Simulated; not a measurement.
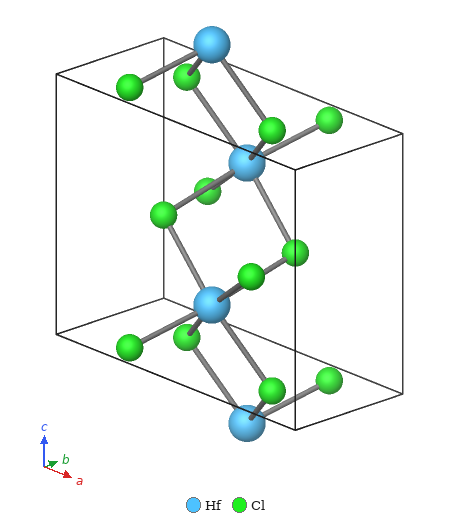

View slightly off an axis, drawn as a ball-and-stick model. The conventional unit cell is outlined; an atom on or near a face, edge or corner is repeated at each equivalent position. Bonded neighbours in the next cells are drawn too.

HfCl$_{4}$, space group P2/c (No. 13), a = 6.344 Å, b = 7.427 Å, c = 6.198 Å, α = 90.00°, β = 108.65°, γ = 90.00°. The structure comes from a structure as deposited in the Crystallography Open Database. Earlier steps of the study may have refined or changed the cell and positions. It went into a calculation with the program.

This one geometry was computed with an electronic-structure code (DFT, plane waves, PAW) at four levels of theory: PBEsol, PBE+D3(BJ), r2SCAN and PBE+D3(BJ) with spin-orbit coupling.

**How does the band gap change with the level of theory?**

PBEsol: a gap of 3.89 eV, indirect; PBE+D3(BJ) with spin-orbit coupling: a gap of 3.94 eV, indirect; PBE+D3(BJ): a gap of 3.97 eV, indirect; r2SCAN: a gap of 4.38 eV, indirect.

**Collect the results in a table.**

| level | cutoff (eV) | k-mesh of the run's cell | gap (eV) | pressure (GPa) |
| --- | --- | --- | --- | --- |
| PBEsol | 420 | 4×4×4 | 3.89 | -0.9 |
| PBE+D3(BJ) | 420 | 4×4×4 | 3.97 | 0.0 |
| r2SCAN | 500 | 4×4×4 | 4.38 | 0.0 |
| PBE+D3(BJ) with spin-orbit coupling | 420 | 4×4×4 | 3.94 | -0.1 |

Gaps are taken on the k-mesh, the band path or extra points of each run.

Wall-clock times with 10 atoms in the input: PBEsol single point, 2 min; PBE+D3(BJ) single point, 2 min; r2SCAN single point, 3.3 min; PBE+D3(BJ) single point with spin-orbit coupling, 8.9 min. They ran on 2 threads of Arm Neoverse V2. This isn't a like-for-like benchmark. The hosts were shared with other jobs. The program was a development build.
